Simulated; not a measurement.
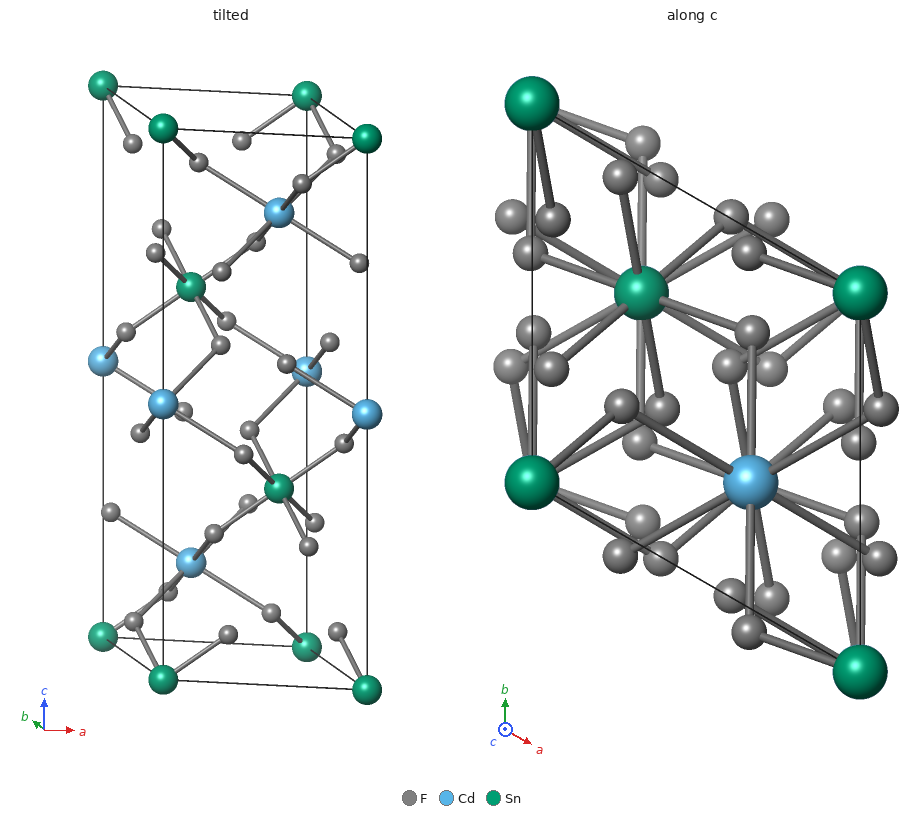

View slightly off an axis and along the c axis, drawn as a ball-and-stick model. Lines trace the edges of the conventional unit cell. Cell: a = 5.35 Å, b = 5.35 Å, c = 14.42 Å, α = 90.00°, β = 90.00°, γ = 120.00°.

This is a structure as deposited in the Crystallography Open Database, scaled to 99.0 % of the listed volume, not relaxed. The program was used for an electronic-structure calculation on it.

Question: Summary of the structure:

Answer: This is CdSnF6. Space group: R-3 (No. 148). Lattice: rhombohedral (trigonal R). The cell comprises 3 formula units: 3 Cd, 3 Sn, 18 F. Each F atom is coordinated by one Cd and one Sn in a bent arrangement (about 2.4 Å to Cd, 2.1 Å to Sn). Around each Cd lie six F in a distorted octahedral arrangement at about 2.4 Å. The Sn atoms are each bonded to six F in an octahedral arrangement at about 2.1 Å. The bonds build a three-dimensional framework.

All computed values are from the program, DFT, PAW plane waves, PBE. Settings: wavefunction cutoff 420 eV, k-points about 0.27 Å⁻¹ apart, Gaussian smearing of 0.018 eV, no spin polarisation.

Question: Metal, semiconductor or insulator?

Answer: An insulator at this level, with a gap of 3.07 eV on the k-mesh.

Question: Give the Bader charge of each element.

Answer: Cd +1.50 e; Sn +2.63 e; F -0.69 e.

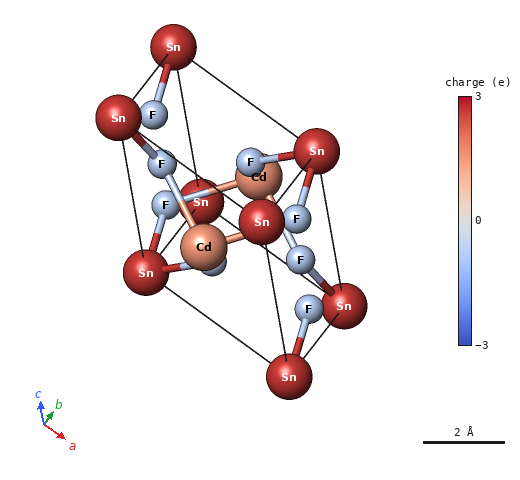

The atoms coloured by those charges. The run's cell of 8 atoms is drawn, so axes and origin can differ from the first picture.

Question: Is this an equilibrium geometry for the method given?

Answer: No. The largest force is 1.07 eV/Å, on F. The pressure is -6.2 GPa, so the cell would contract.

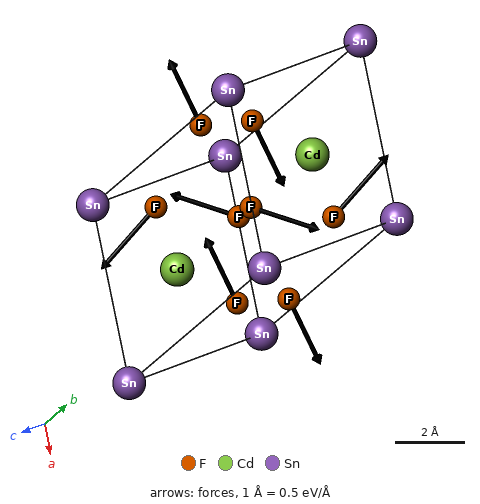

The forces as arrows. The run's cell of 8 atoms is drawn, so axes and origin can differ from the first picture.

Run time: the run behind this (8 atoms in its input) took 61 s on one thread (processor not recorded). The program was a development build.
